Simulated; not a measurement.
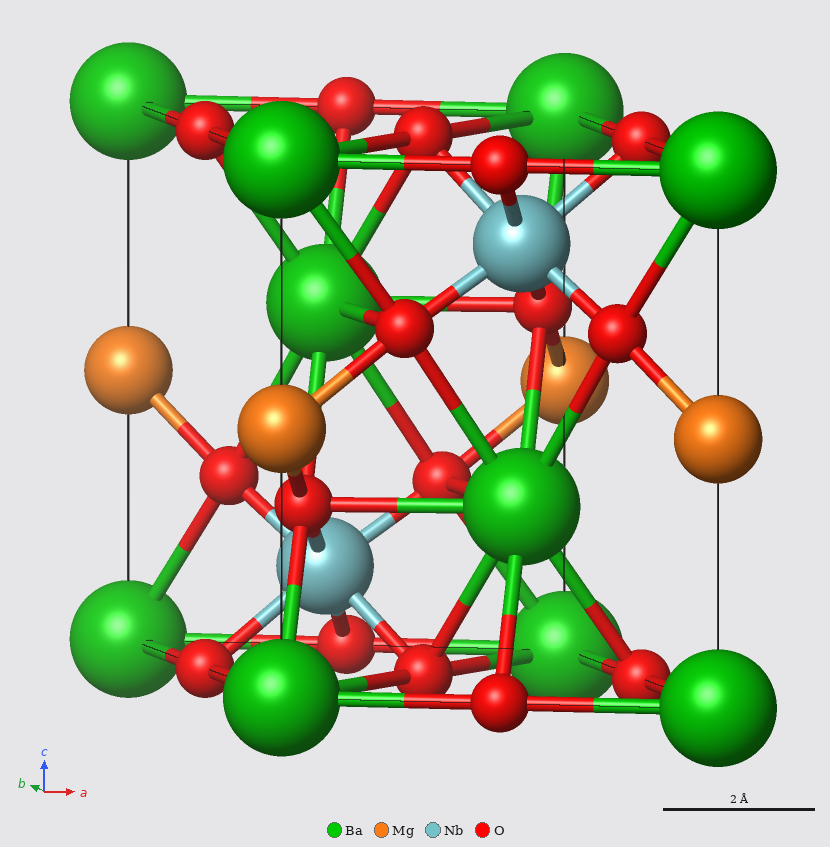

We look at a ball-and-stick model of the crystal slightly off an axis. The edges of the conventional unit cell are marked. Cell: a = 5.87 Å, b = 5.87 Å, c = 7.20 Å, α = 90.00°, β = 90.00°, γ = 120.00°.

Shown is a structure as deposited in the Crystallography Open Database, scaled to 104.7 % of the listed volume, as it stood before any relaxation. An electronic-structure calculation with the program was run on it.

> Give a description of the structure.

The solid is Ba$_{3}$MgNb$_{2}$O$_{9}$. The lattice is primitive hexagonal and the space group P-3m1 (No. 164). The cell has 15 atoms, namely 3 Ba, 1 Mg, 2 Nb, 9 O. Ba bonds to twelve O in a cuboctahedral arrangement at about 2.9 to 3.0 Å. The neighbours of Mg are six O in an octahedral arrangement at about 2.1 Å. The neighbours of Nb are six O in a distorted octahedral arrangement at about 2.0 to 2.1 Å. O takes two kinds of site: 3e with four Ba and two Nb in a distorted octahedral arrangement (about 2.9 Å to Ba, 2.1 Å to Nb); 6i with four Ba, one Mg and one Nb in a distorted octahedral arrangement (about 2.9 to 3.0 Å to Ba, 2.1 Å to Mg, 2.0 Å to Nb). The bonds build a three-dimensional framework.

Theory: DFT, PAW plane waves, PBE. Numerical settings: 420 eV cutoff, a 5×5×4 sampling of the Brillouin zone, Fermi-Dirac smearing of 0.022 eV, no spin polarisation.

> Metal or not?

A semiconductor at this level, with a gap of 2.70 eV on the k-mesh.

> How are the electrons shared out in a Bader analysis?

Ba +1.55 e; Mg +1.74 e; Nb +2.66 e; O -1.30 e.

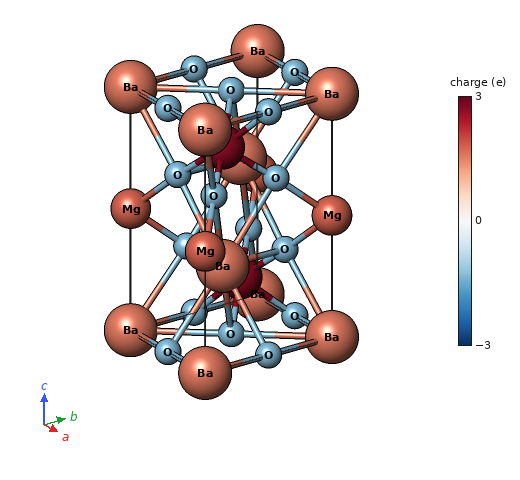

The atoms coloured by those charges. The run's cell of 15 atoms is drawn.

> Are forces and stress small enough to call this relaxed?

No. The largest force is 0.66 eV/Å, on O. The pressure is -3.8 GPa, so the cell would contract.

Timing: the run behind this (15 atoms in its input) took 2.2 min of wall time on one thread (processor not recorded). The program was a development build.
